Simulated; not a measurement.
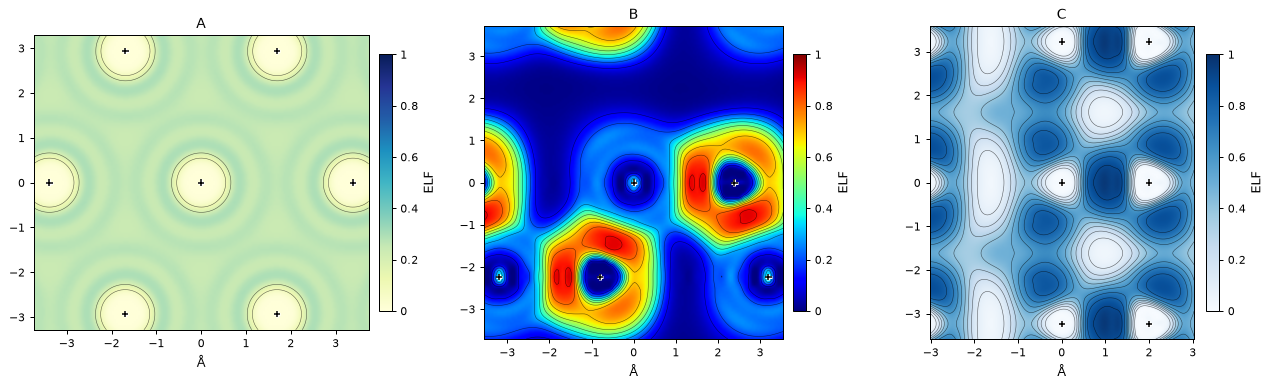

The electron localisation function of 3 systems, each on a plane through atoms (crosses mark nuclei in the plane).

All numbers below come from DFT PBE, scalar-relativistic, plane waves, PAW.

System 1: BP, the (11̄0) plane of the conventional cell. Space group P6₃mc; a structure from a database of computed crystals, not necessarily the ambient phase; changed on purpose from its base cell (volume × 1.03, shape and atoms relaxed); computed pressure about −5 GPa in this cell.

```
B P
1.0
     3.23166    0.00000    0.00000
    -1.61583    2.79870    0.00000
     0.00000    0.00000    5.35736
B P
2 2
Cartesian
  1.6158 0.9329 2.6801
  0.0000 1.8658 0.0014
  1.6158 0.9329 4.6862
  0.0000 1.8658 2.0076
```

System 2: In, the (111) plane of the standardised cell. Space group I4/mmm; computed without spin polarisation.

```cif
data_structure
_symmetry_space_group_name_H-M 'P 1'
_symmetry_Int_Tables_number 1
_cell_length_a 4.7945
_cell_length_b 4.7945
_cell_length_c 4.7845
_cell_angle_alpha 90.000
_cell_angle_beta 90.000
_cell_angle_gamma 90.000
_cell_volume 109.98
loop_
_atom_site_label
_atom_site_type_symbol
_atom_site_fract_x
_atom_site_fract_y
_atom_site_fract_z
_atom_site_occupancy
In1 In 0.00000 0.00000 0.00000 1
In2 In 0.00000 0.50000 0.50000 1
In3 In 0.50000 0.50000 0.00000 1
In4 In 0.50000 0.00000 0.50000 1
```

System 3: GaP, the (110) plane of the conventional cell. Space group P6₃mc; a structure from a database of computed crystals, not necessarily the ambient phase.

```
Ga P
1.0
     3.88111    0.00000    0.00000
    -1.94056    3.36114    0.00000
     0.00000    0.00000    6.39368
Ga P
2 2
Cartesian
  1.9406 1.1204 3.1965
  0.0000 2.2408 6.3934
  1.9406 1.1204 5.5884
  0.0000 2.2408 2.3916
```

**Match each panel to its system.**

Panel A is system 2, In: the plane holds In. In–In (3.39 Å): the ELF is about 0.25 at the midpoint; no localised pair shows between them. Panel B is system 3, GaP: the plane holds Ga and P. Ga–P (2.38 Å): the ELF peaks at about 0.90 in the valence shell of P, 0.8 Å from its nucleus, and is about 0.75 at the midpoint. Panel C is system 1, BP: the plane holds B and P. B–P (2.01 Å): the ELF peaks at about 0.95 between the atoms, as expected for localised, covalent bonding.

Wall time of the runs: PBE fixed-volume relaxation (4 atoms), 9.6 s on one thread of AMD EPYC 9R45 (Zen 5); PBE single point (4 atoms), 70 s on one thread of Arm Neoverse V2; PBE cell relaxation, 1.7 min on one thread of Arm Neoverse V1. Launch command: `dft run input.yaml --threads 1 --pin off --max-ram 2560MiB --backend cpu --events-out ev --progress --plain --runs-dir out`. The times give a sense of scale, and aren't a controlled comparison. The hosts were shared with other jobs. The program was a development build.
